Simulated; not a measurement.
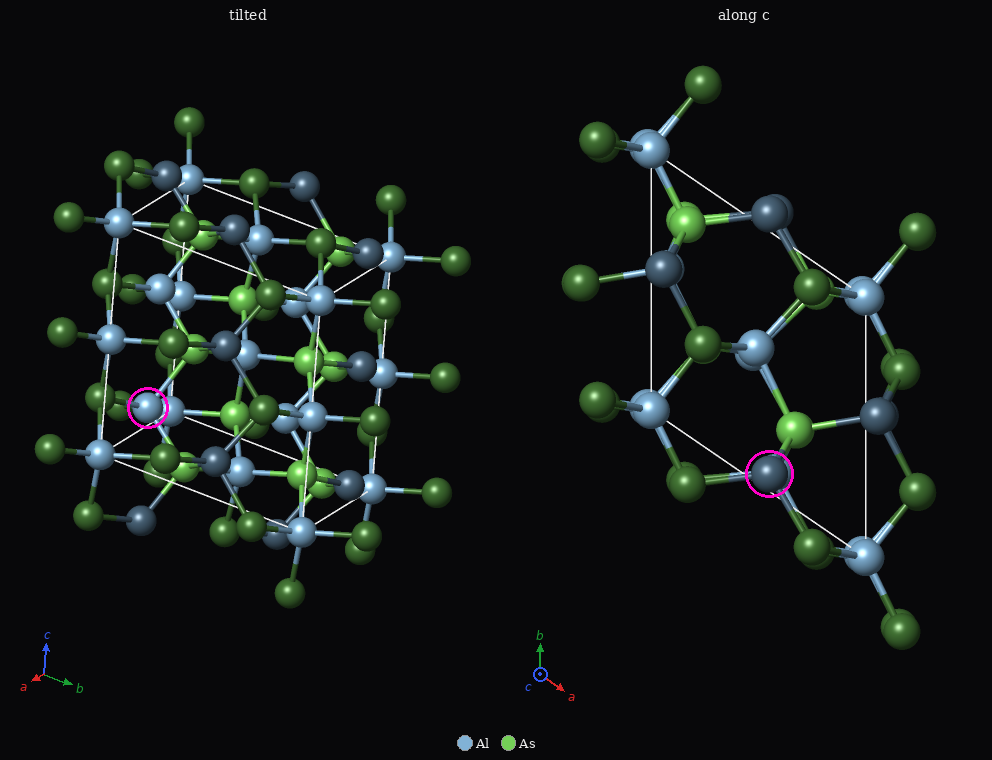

Structure drawing (ball-and-stick), viewed slightly off an axis and along the c axis. Thin lines show the unit cell, with boundary atoms drawn in all their periodic places. Bonded atoms from the next cells complete the picture, in fainter colours.

Cell constants: a = 7.742 Å, b = 7.742 Å, c = 8.049 Å, α = 105.06°, β = 105.06°, γ = 117.36°.

The bonds drawn are Al–As up to 3.00 Å (cut-off distances).

The composition is AlAs.

> Which atoms are bonded to As?

Four Al in a distorted tetrahedral arrangement at about 2.3 to 2.6 Å.

> Look at the ringed atom: what is it and what does it bond to?

It is an aluminium atom, bonded to four As in a distorted tetrahedral arrangement at about 2.4 to 2.6 Å.

> How far does the bonding extend?

The bonds build a three-dimensional framework.

> What structure would it have without the distortion?

It is a distorted form of a primitive hexagonal structure, space group P6_3mc (No. 186) within 0.45 Å: wurtzite.

The starting point was a structure listed in the Materials Project. The cell is a frame of a molecular-dynamics run on it. It was the input of a calculation with the program.

At this level of theory the cell isn't at rest (forces up to 1.9 eV/Å), so its distances can differ from those at equilibrium, the more so the softer the solid.
